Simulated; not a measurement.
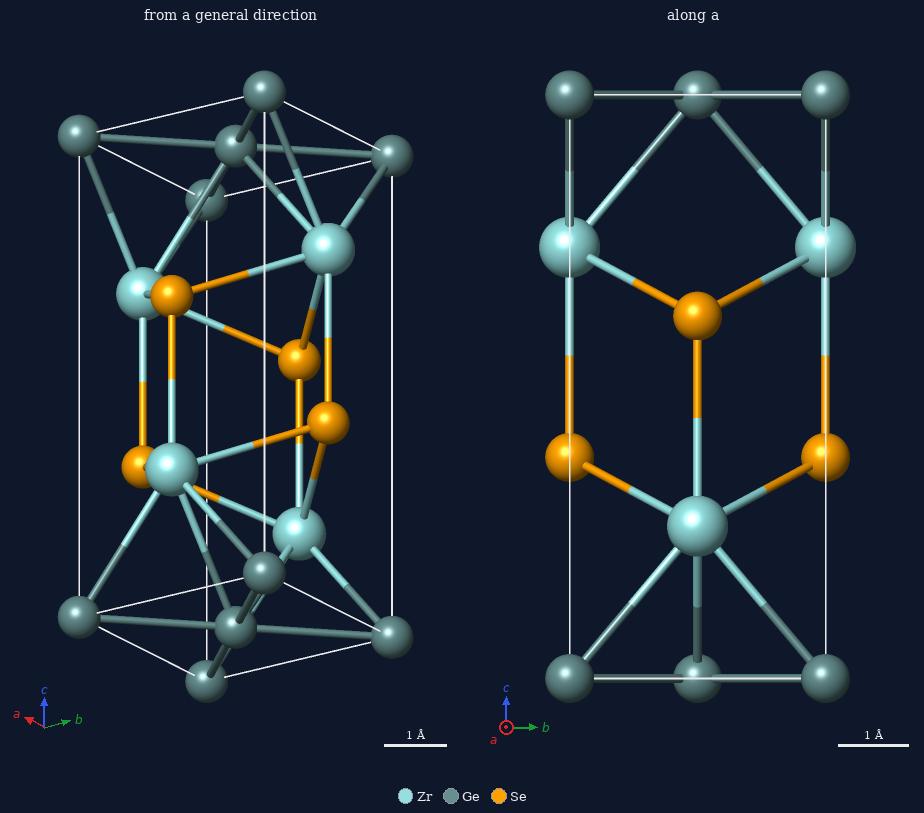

View from a general direction and along the a axis, drawn as a ball-and-stick model. The edges of the conventional unit cell are marked.

Cell parameters: a = 3.68 Å, b = 3.68 Å, c = 8.39 Å, α = 90.00°, β = 90.00°, γ = 90.00°.

Sticks join Ge–Ge up to 2.78 Å, Ge–Zr up to 3.61 Å, Se–Zr up to 3.51 Å (cut-off distances).

Read off the composition.

ZrGeSe. The cell holds 2 Zr, 2 Ge, 2 Se, counting shared atoms by their share.

Which textbook structure type do you recognise?

PbFCl type.

What extended units do the bonds make?

The bonds build a three-dimensional framework.

It goes back to a structure as deposited in the Crystallography Open Database. Later steps of the study changed the cell or its atoms. The atoms were relaxed in a fixed cell with DFT PBEsol, scalar-relativistic, plane waves, PAW.

Cost: the PBEsol relaxation behind this (6 atoms in its input) took 90 s of wall time on one thread of AMD EPYC 7R43 (Zen 3), with a peak memory of 0.65 GiB. The host was shared with other jobs. The program was a development build.
